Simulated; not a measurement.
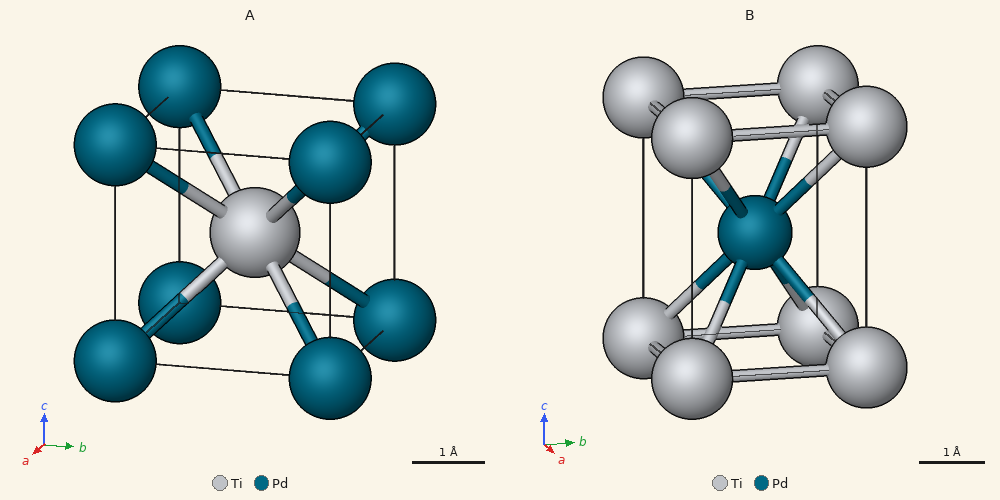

Two structures of TiPd, each relaxed (cell and atoms) at zero pressure; conventional cells in solid outline, small ones repeated, each panel with its own scale. Alike in all runs: unnamed code; functional PBEsol; potentials built-in PAW; cutoff 420 eV; occupations fermi-dirac, width 0.05 eV; no spin polarisation; no spin-orbit coupling. The k meshes have like spacings.

Name the structure in each panel.

A: caesium chloride (CsCl, B2) type, Pm-3m; B: CuAu (L1₀) type, P4/mmm.

Which of these is lowest in energy, and how far above it do the others lie?

B, then A (+94 meV/atom), static energies at zero smearing.

Collect the results in a table.

| panel | space group | E − E(lowest) (meV/atom) | volume (Å³/atom) |
| --- | --- | --- | --- |
| B | P4/mmm | 0 | 15.0 |
| A | Pm-3m | 94 | 15.4 |

The starts are database entries or structure types tried for this composition, and the most stable form need not be among them.

Caveat: the plane-wave basis is chosen anew once the cell has moved, so the energies of steps on either side of that aren't comparable.

Timing: of two timed runs behind this (PBEsol cell relaxation; inputs of 2 atoms), the shorter needed 3.8 s of wall time and the longer 4.3 s, on 2 threads of AMD EPYC 7R13 (Zen 3) or Intel Xeon 6975P-C (Granite Rapids). The hosts were shared with other jobs. The program was a development build.
